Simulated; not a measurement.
Input

```
crystal:
  lattice:
    - [-2.0722905991, 1.5332606825, 1.5332606825]
    - [1.5332606825, -2.0722905991, 1.5332606825]
    - [1.5332606825, 1.5332606825, -2.0722905991]
  atoms:
    - { symbol: Zn, position: [0.0, 0.0, 0.0] }
basis:
  ecutwfc: 520.0
kpoints:
  mp_grid: { grid: [22, 22, 22] }
hamiltonian:
  xc: lda
  pseudopotentials: { kind: paw }
scf:
  occupations: { method: gaussian, width: 0.15 }
output:
  forces: true
  stress: true
  eigenvalues: true
  write_density: true
  write_potential: true
  elf: true
  volumetric_format: npy
```

Command:

```sh
dft run input.yaml --threads 1 --pin off --max-ram 2048MiB --backend cpu --events-out ev --progress --plain --runs-dir out
```

Below, planes, directions and counts refer to the conventional cell (a = 5.10 Å, b = 5.10 Å, c = 1.72 Å, α = 90.00°, β = 90.00°, γ = 120.00°).

Space group R-3m; a cell that goes back to a database of computed crystals (as listed there, or changed since), not necessarily the ambient phase; computed pressure about 121 GPa in this cell.

The calculation used DFT LDA, scalar-relativistic, plane waves, PAW.

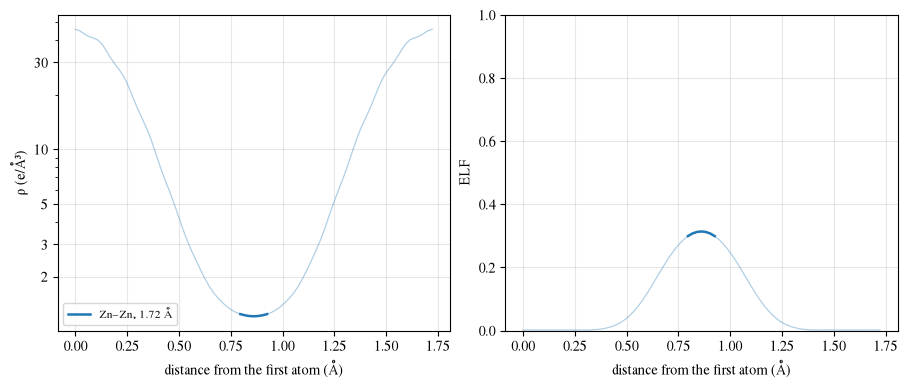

Zn. Valence pseudo-density and ELF along straight lines between neighbouring atoms. Thin, pale parts lie inside the atomic spheres.

Core electrons are frozen (PAW), and the valence fields are smoothed inside the atomic spheres.

What can be read from the curves?

Zn–Zn (1.72 Å): ρ at the midpoint is about 1.2 e/Å³; the ELF is about 0.30 at the midpoint.

Time and hardware: the LDA single point behind this took 31 s (wall time) on one thread of Arm Neoverse N1, with a peak memory of 0.45 GiB. The host was shared with other jobs. The program was a development build.
